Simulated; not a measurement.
System: Te₂Au.

Space group C2/m. Spin-orbit coupling, left out here, splits and shifts the levels of such heavy elements, by tenths of an eV up to several eV.

```cif
data_structure
_symmetry_space_group_name_H-M 'P 1'
_symmetry_Int_Tables_number 1
_cell_length_a 7.1947
_cell_length_b 4.4146
_cell_length_c 5.0703
_cell_angle_alpha 90.000
_cell_angle_beta 90.038
_cell_angle_gamma 90.000
_cell_volume 161.04
loop_
_atom_site_label
_atom_site_type_symbol
_atom_site_fract_x
_atom_site_fract_y
_atom_site_fract_z
_atom_site_occupancy
Te1 Te 0.18935 0.50000 0.28833 1
Te2 Te 0.68935 0.00000 0.28833 1
Te3 Te 0.31065 0.00000 0.71167 1
Te4 Te 0.81065 0.50000 0.71167 1
Au1 Au 0.00000 0.00000 0.00000 1
Au2 Au 0.50000 0.50000 0.00000 1
```

All numbers below come from DFT PBE, scalar-relativistic, plane waves, PAW.

**Which states lie at the band edges, or at the Fermi level if it is a metal?**

The calculation finds no gap at the Fermi level (semilocal functionals can close small gaps).
The states at the Fermi level: Te 5p (85 %) and Au 5d (10 %) by Löwdin projection on a minimal orbital set; in space Te about 75 % and Au about 25 %.

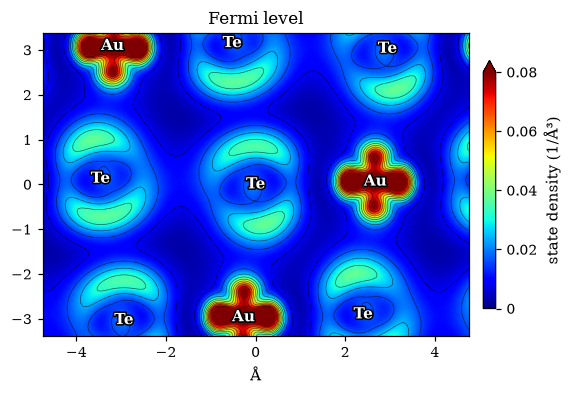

Computed densities of these states (window −0.25 to +0.25 eV about the Fermi level) on the (111) plane of the conventional cell.

Core electrons are frozen (PAW), so the fields are smoothed inside the atomic spheres.

Run time: 34 s on 1 thread of Arm Neoverse N1, on a shared host, peak memory 0.52 GiB.
